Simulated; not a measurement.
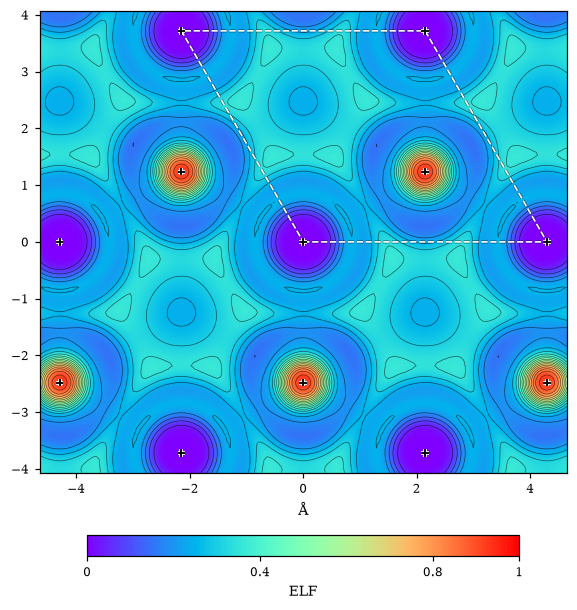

The ELF on a plane through atoms (crosses mark nuclei in the plane).

All numbers below come from an electronic-structure code, DFT r2SCAN, scalar-relativistic, plane waves, PAW.

Candidates:
A. KCoF$_{3}$, a = 4.04 Å, b = 4.04 Å, c = 4.04 Å, α = 90.00°, β = 90.00°, γ = 90.00°. Space group Pm-3m; the program warned that a lower state may break the symmetry; spin-polarised.
B. InCu$_{2}$, a = 4.29 Å, b = 4.29 Å, c = 5.23 Å, α = 90.00°, β = 90.00°, γ = 120.00°. Space group P6₃/mmc; computed pressure about 9 GPa in this cell; computed without spin polarisation.

> Which candidate gave the map?

Candidate B: InCu$_{2}$ on the (001) plane of the conventional cell, which holds In and Cu. In–Cu (2.48 Å): the ELF is about 0.25 at the midpoint (no shared electron pair shows on this line).

Time and hardware: of two timed runs behind this (r2SCAN single point), the shorter took 56 s of wall time and the longer 7.6 min, on one thread of Intel Xeon Platinum 8259CL (Skylake/Cascade Lake) or Intel Xeon Platinum 8375C (Ice Lake). Shared hosts; development build.
